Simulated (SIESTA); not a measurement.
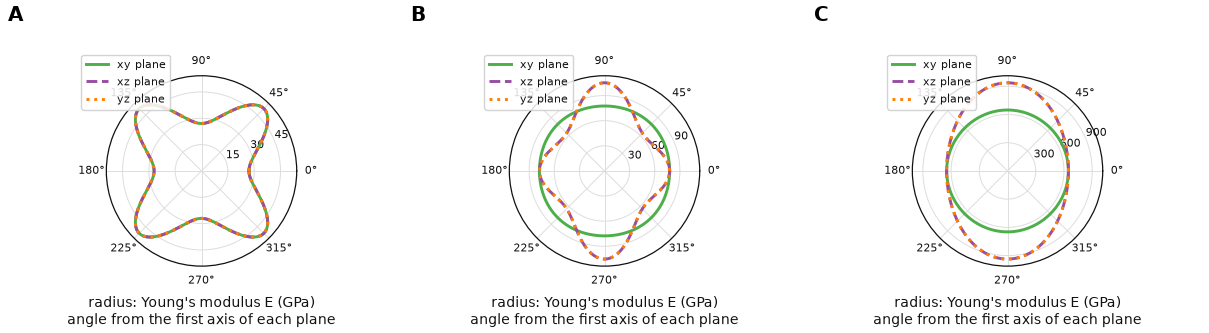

Each panel shows the Young's modulus as a function of direction in the xy, xz and yz planes for one of these solids: CdS, F-43m (No. 216), 24.8 Å³/atom; WC, P-6m2 (No. 187), 10.4 Å³/atom; ZnS, P6_3mc (No. 186), 19.7 Å³/atom.

Calculation (SIESTA 5.4.2): DFT in numerical atomic orbitals with pseudopotentials, no spin polarisation; elastic constants in Voigt order on the axes of the given cell. Level: PBEsol.

Match the panels to the solids.

Answer. A is CdS (E along x, y, z: 27, 27, 27 GPa); B is ZnS (E along x, y, z: 77.8, 77.6, 105 GPa); C is WC (E along x, y, z: 647, 648, 937 GPa).

For CdS, limits of the calculation: mulliken charges of long orbitals.

For WC, limits of the calculation: mulliken charges of long orbitals; short basis over semicore shells.

For ZnS, limits of the calculation: short basis over semicore shells; valence orbitals made in semicore potential.

Run times: 3 timed runs behind this (PBEsol elastic-constant; inputs of 2 to 4 atoms) took 5.4 to 16 min of wall time each, on one thread of Arm Neoverse V2. The hosts were shared with other jobs.
